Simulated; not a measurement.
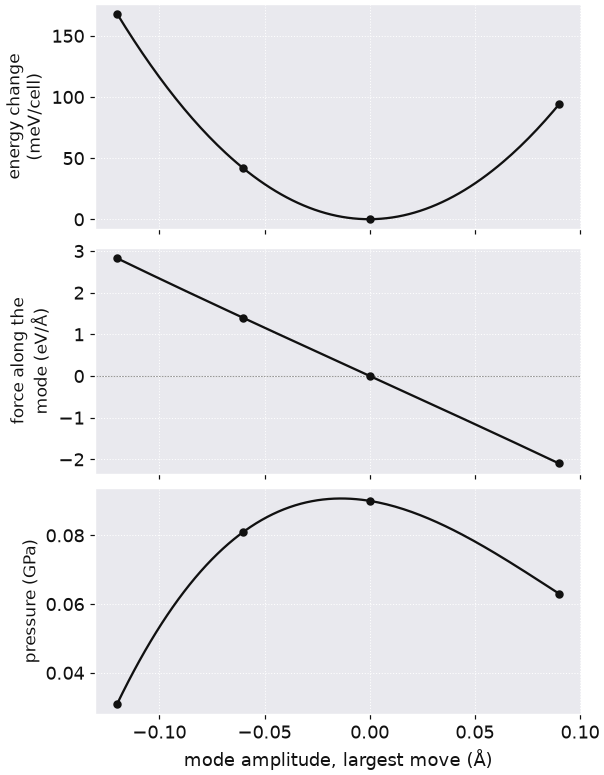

**Figure.** Energy change, force along the mode and pressure against mode amplitude for Ti₂Co, space group Fd-3m (No. 227).

The energy rises on both sides of the starting structure, which is therefore the lowest of these points. The energy change is 167.7 meV/cell at mode amplitude −0.12 Å and 93.9 meV/cell at 0.09 Å; the lowest computed point is at mode amplitude 0.00 Å (0.0 meV/cell). The force along the mode falls from 2.82 eV/Å at mode amplitude −0.12 Å to −2.10 eV/Å at 0.09 Å, and changes sign near 0.00 Å. The pressure goes from 0.031 GPa at mode amplitude −0.12 Å to 0.063 GPa at 0.09 Å, not monotonically, with a high of 0.090 GPa at 0.00 Å.

Computed with an electronic-structure code: a normal mode of the cell frozen into a crystal at growing amplitude, by plane-wave density functional theory with PAW datasets, free energies less that of the undisturbed cell, pressure positive in compression; scalar-relativistic. Level: PBEsol, collinear spin.

- wave cutoff: 420 eV
- k mesh: 12×12×12
- occupations: Gaussian
- smearing width: 0.15 eV
- k shift: (0, 0, 0) (mesh steps)
- start: relaxed

The given structure:
```yaml
crystal:
  lattice:
    - [0.00000, 3.48951, 3.48951]
    - [3.48951, 0.00000, 3.48951]
    - [3.48951, 3.48951, 0.00000]
  atoms:
    - { symbol: Ti, position: [0.12500, 0.12500, 0.12500] }
    - { symbol: Ti, position: [0.62500, 0.12500, 0.12500] }
    - { symbol: Ti, position: [0.12500, 0.12500, 0.62500] }
    - { symbol: Ti, position: [0.12500, 0.62500, 0.12500] }
    - { symbol: Co, position: [0.50000, 0.50000, 0.50000] }
    - { symbol: Co, position: [0.75000, 0.75000, 0.75000] }
```

Displacement pattern for amplitude 1 (x, y, z for each atom, in the order of the cell):
```json
{"atom": "Ti1", "x": "0.58", "y": "0.58", "z": "0.58"}
{"atom": "Ti2", "x": "-0.53", "y": "0.02", "z": "0.02"}
{"atom": "Ti3", "x": "0.02", "y": "0.02", "z": "-0.53"}
{"atom": "Ti4", "x": "0.02", "y": "-0.53", "z": "0.02"}
{"atom": "Co5", "x": "-0.04", "y": "-0.04", "z": "-0.04"}
{"atom": "Co6", "x": "-0.04", "y": "-0.04", "z": "-0.04"}
```

Note: state may not be the lowest.

Time and hardware: 4 of the runs behind this (PBEsol single point; inputs of 6 atoms) needed 80 s to 2.7 min of wall time each, on 1 to 2 threads of Arm Neoverse V2 or Intel Xeon 6975P-C (Granite Rapids). Launch command of the longest: `dft run input.yaml --threads 2 --pin off --max-ram 5120MiB --backend cpu --events-out ev --progress --plain --runs-dir out`. The hosts were shared, so the times are rough. The program was a development build.
